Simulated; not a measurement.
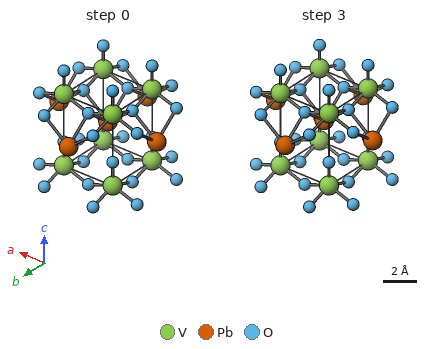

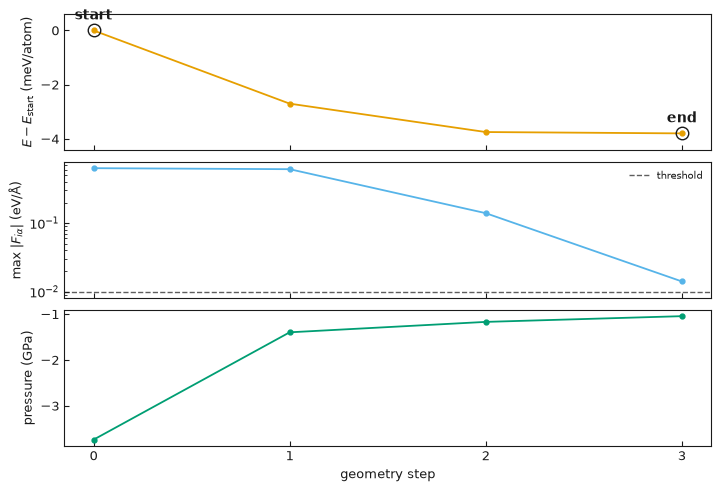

First and last geometry of a relaxation of a crystal of VPbO3 (set up in P4mm), with the history of the run. Style: ball-and-stick. Shown: the cell of the calculation, from a free direction.

Case: volume × 1.03, shape and atoms relaxed.

The calculation used DFT PBE, scalar-relativistic, plane waves, PAW. (plane-wave cutoff 420 eV; k-point mesh 10 × 10 × 8; occupations gaussian; smearing width 0.1 eV; collinear spin; cell relaxed at fixed volume; force threshold 0.01 eV/Å; at most 30 steps)

Read the history and describe the run.

The run was cut off at its time limit before the relaxation converged, so the last structure is only a point on the way. The atom that moves furthest relative to the cell is the Pb atom (0.048 Å along +c). By element the largest moves are Pb 0.048 Å, O 0.046 Å, V 0.002 Å. The drawn cell changes at constant volume: a = b 3.836 → 3.810 Å (−0.7 %), c 5.075 → 5.144 Å (+1.4 %). Among the contacts that change: O–Pb 2.433 → 2.406 Å, O–V 1.667 → 1.645 Å, O–V 2.021 → 2.011 Å. The space group stays P4mm (No. 99). After 3 geometry steps the energy has fallen by 3.8 meV per atom. Largest force component: 0.63 eV/Å at the start, 0.014 eV/Å at the end. The pressure goes from −3.74 to −1.04 GPa. The run took 4.8 min on 1 thread of Arm Neoverse V1, on a shared host, peak memory 0.59 GiB.

```csv
step,"E − E(0), meV/atom","largest force component, eV/Å","pressure, GPa"
0,0.00,0.6339,-3.74
1,-2.70,0.6129,-1.39
2,-3.75,0.1398,-1.17
3,-3.80,0.0141,-1.04
```
